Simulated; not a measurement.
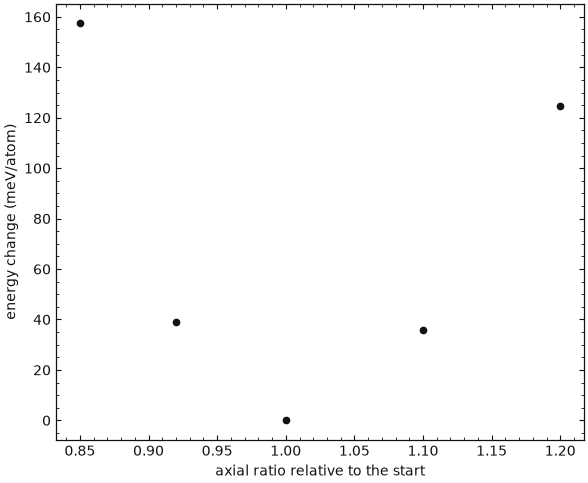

Plotted: energy change against relative axial ratio for ZnCdSe₂, space group P3m1 (No. 156).

The given structure:
```xyz
4
Lattice="4.2250 0.0000 0.0000 -2.1125 3.6589 0.0000 0.0000 0.0000 6.9253" Properties=species:S:1:pos:R:3 pbc="T T T"
Zn    0.0000    0.0000    0.0009
Cd    2.1125    1.2196    3.4428
Se    2.1125    1.2196    0.7517
Se    0.0000    0.0000    4.4474
```

Calculation: deformation of a crystal at fixed volume, lengths along the axis scaled against those across it, fractional coordinates fixed, by plane-wave density functional theory with PAW datasets, free energies less that of the undisturbed cell, pressure positive in compression; scalar-relativistic. Level: PBE, no spin polarisation.

| setting | value |
| --- | --- |
| wave cutoff | 420 eV |
| k mesh | 9×9×6 |
| occupations | Gaussian |
| smearing width | 0.05 eV |
| k shift | (0, 0, 0) (mesh steps) |
| start | as given |
| path | axial |
| axis direction | (0, 0, 1) (Cartesian unit vector) |

From this curve and the settings, what does the calculation give for the pressure and gap on the k mesh at the same points?

The pressure goes from 2.674 GPa at relative axial ratio 0.85 to 1.816 GPa at 1.20, not monotonically, with a low of −0.273 GPa at 1.00, and changes sign near 0.97 and 1.05. The gap on the k mesh stays open and runs from 0.874 eV at relative axial ratio 0.85 to 0.220 eV at 1.20.

```json
{"axial ratio relative to the start": "0.85", "pressure (GPa)": "2.674", "gap on the k mesh (eV)": "0.874"}
{"axial ratio relative to the start": "0.92", "pressure (GPa)": "0.540", "gap on the k mesh (eV)": "0.798"}
{"axial ratio relative to the start": "1.00", "pressure (GPa)": "-0.273", "gap on the k mesh (eV)": "0.656"}
{"axial ratio relative to the start": "1.10", "pressure (GPa)": "0.270", "gap on the k mesh (eV)": "0.468"}
{"axial ratio relative to the start": "1.20", "pressure (GPa)": "1.816", "gap on the k mesh (eV)": "0.220"}
```

Caveats: odd k mesh can miss points on the zone edge; reference crystal is not relaxed; the atomic fractions, and in a volume scan the shape, are frozen while scaling, which makes layered, chain and framework solids too stiff.

Time and hardware: 5 of the runs behind this (PBE single point; inputs of 4 atoms) took 19 to 27 s of wall time each (median 24 s), on one thread (processor not recorded). Launch command: `dft run input.yaml --threads 1 --pin off --max-ram 1228MiB --backend cpu --events-out ev --progress --plain --runs-dir out`. The program was a development build.
